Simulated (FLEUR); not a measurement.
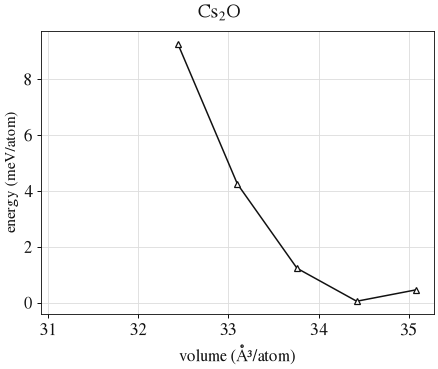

The figure shows the energy against volume for Cs₂O, space group R-3m (No. 166).

Starting cell:
```xyz
3
Lattice="2.1280 1.2286 6.3300 -2.1280 1.2286 6.3300 0.0000 -2.4572 6.3300" Properties=species:S:1:pos:R:3 pbc="T T T"
Cs    0.0000    0.0000   14.1286
Cs    0.0000    0.0000    4.8614
O     0.0000    0.0000    0.0000
```

Computed with FLEUR MaX-R8.1 (later development tree): all-electron LAPW DFT, no spin polarisation; energies at scaled volumes of the given cell, shape and fractions fixed, counted from the fit's minimum, third-order Birch-Murnaghan fit. Level: PBE.

- k mesh: 7×7×7
- occupations: Fermi–Dirac
- smearing width: 0.05 eV
- potentials: all electron
- program settings: basis FLAPW, kmax 3.8 1/bohr

The points at volume 31.11 Å³/atom and 31.78 Å³/atom are left out of the plot. What values does the calculation give there?

| volume (Å³/atom) | energy (meV/atom) |
| --- | --- |
| 31.11 | 26.44 |
| 31.78 | 16.57 |

Note: shape and atomic fractions are frozen while scaling, which makes layered, chain and framework solids too stiff.
